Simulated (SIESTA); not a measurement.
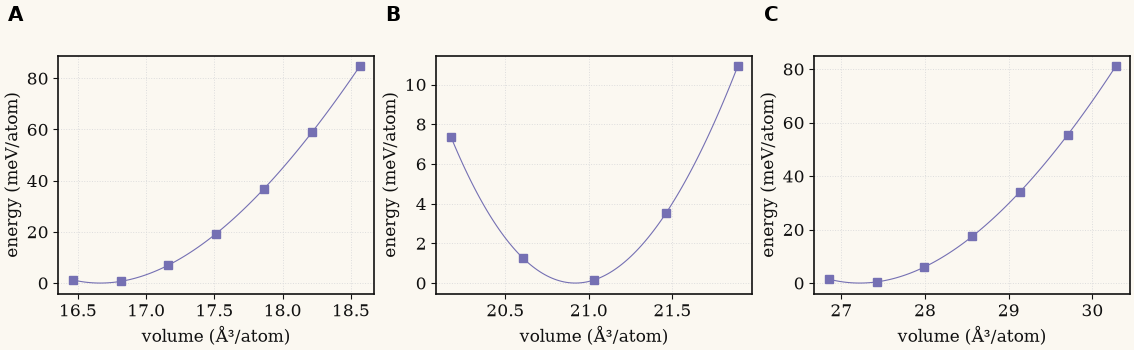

Each panel shows the energy against volume for one of these solids: Ga₂AsP, R3m (No. 160); InPd, Pm-3m (No. 221); NbTe₂, P-3m1 (No. 164).

How it was computed, with SIESTA 5.4.2: DFT in numerical atomic orbitals with pseudopotentials, no spin polarisation; energies at scaled volumes of the given cell, shape and fractions fixed, counted from the fit's minimum, third-order Birch-Murnaghan fit. Level: LDA.

Q: Match the panels to the solids.

A: A is InPd (energy from 0.65 meV/atom to 84.63 meV/atom, V0 16.66 Å³/atom, B0 160 GPa); B is Ga₂AsP (energy from 0.15 meV/atom to 10.91 meV/atom, V0 20.92 Å³/atom, B0 83.7 GPa); C is NbTe₂ (energy from 0.43 meV/atom to 81.00 meV/atom, V0 27.22 Å³/atom, B0 92 GPa).

For Ga₂AsP, limits of the calculation: mulliken charges of long orbitals; shape and atomic fractions are frozen while scaling, which makes layered, chain and framework solids too stiff.

For InPd, limits of the calculation: mulliken charges of long orbitals.

For NbTe₂, limits of the calculation: mulliken charges of long orbitals; shape and atomic fractions are frozen while scaling, which makes layered, chain and framework solids too stiff.

Wall-clock times, where recorded: LDA single point (4 runs, 4 atoms), 7.1 to 9 min each; LDA equation of state (3 runs, 2 to 4 atoms), 9.5 to 40 min each. They ran on one thread of Arm Neoverse V1 or Arm Neoverse V2. This isn't a like-for-like benchmark. The hosts were shared with other jobs, which can slow a run.
